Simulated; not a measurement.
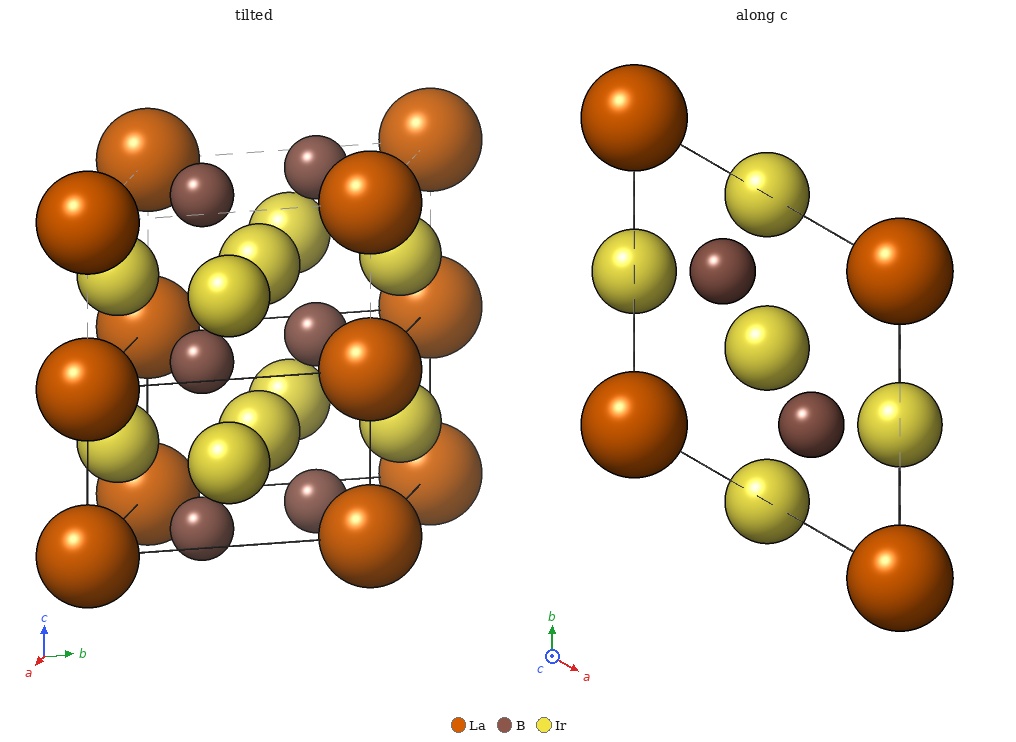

Crystal structure, spheres-only style, seen slightly off an axis and along the c axis. A block of 1×1×2 cells is shown, with one conventional unit cell in solid outline.

- Chemical formula LaB₂Ir₃.
- Its lattice is primitive hexagonal, its space group P6/mmm (No. 191).
- The structure is of the kind named CeCo₃B₂ type.
- The cell has 6 atoms, namely 1 La, 2 B, 3 Ir.
- B is linked to six Ir and three La. Some metal-metal contacts may not be counted.

Provenance: a structure as deposited in the Crystallography Open Database. Earlier steps of the study may have refined or changed the cell and positions. A calculation with the program used it as input.

Run time: the PBE single point with spin-orbit coupling behind this took 30 s of wall time on 4 threads of Arm Neoverse V1. Shared host; development build.
